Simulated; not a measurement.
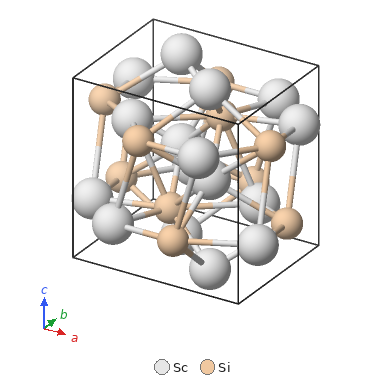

The crystal in a ball-and-stick representation, seen slightly off an axis. One conventional unit cell is outlined, and atoms on its boundary appear in each equivalent place.

Edges and angles: a = 7.895 Å, b = 7.895 Å, c = 5.845 Å, α = 90.00°, β = 90.00°, γ = 120.00°.

The composition is Sc₅Si₃.

What space-group symmetry does the structure have?

P6_3/mcm (No. 193), with Sc on 6g, Sc on 4d and Si on 6g.

How far does the bonding extend?

The bonds build a three-dimensional framework.

Origin of the cell: a structure listed in the Materials Project. Earlier steps of the study may have refined or changed the cell and positions. A calculation with the program used it as input.

Cost: the PBE single point behind this (16 atoms in its input) took 20 s of wall time on one thread of Arm Neoverse V1, with a peak memory of 0.61 GiB. The host was shared with other jobs. The program was a development build.
